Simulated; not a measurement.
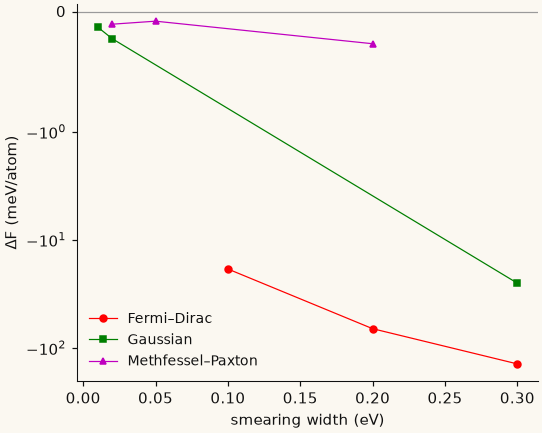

Free energy against smearing width for several smearing schemes.
System: Sc$_{2}$Al (P6_3/mmc, 6 atoms in the cell).
Method: DFT r2SCAN, scalar-relativistic, plane waves, PAW; cutoff 500 eV, 12×12×6 k-mesh.
ΔF is counted from the tetrahedron result.

> How far does each scheme shift the free energy at its largest width?

Fermi–Dirac smearing: −140 meV/atom at 0.3 eV. Gaussian smearing: −25 meV/atom at 0.3 eV. Methfessel–Paxton smearing: within 1 meV/atom of zero at 0.2 eV. Fermi–Dirac and Gaussian smearing lower the free energy by a term of second order in the width, Fermi–Dirac the more as its tails are broader at the same width; Methfessel–Paxton and cold smearing are built to cancel that term.

Cost: 10 timed runs behind this (r2SCAN single point; inputs of 6 atoms) needed 45 to 64 s of wall time each (median 51 s), on one thread of Intel Xeon Platinum 8259CL (Skylake/Cascade Lake). The hosts were shared with other jobs. The program was a development build.
